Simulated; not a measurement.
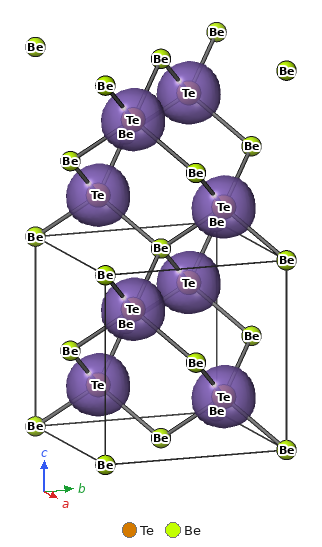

Figure 1: BeTe. Isosurface of the valence electron density at 0.8 e/Å³ (purple), seen slightly off an axis. Sticks mark near contacts.

Space group F-43m.

The calculation used an electronic-structure code, Kohn-Sham DFT of a periodic cell, revPBE with D3(BJ), built-in PAW.

Core electrons are frozen (PAW), and the valence fields are smoothed inside the atomic spheres.

### Which contacts does the surface bridge?

At this value the density breaks into separate islands; it holds about 60 % of the electrons treated as valence. It bridges none of the near contacts. It is pinched off along the shortest Be–Te (2.40 Å) contacts. On the grid the lowest density along these lines, outside the cores, is 0.35 e/Å³ (Be–Te, 2.40 Å).

Run time: the revPBE+D3(BJ) cell relaxation behind this took 6.4 s of wall time on 2 threads of Intel Xeon at 2.5 GHz (Skylake/Cascade Lake). Shared host; development build.
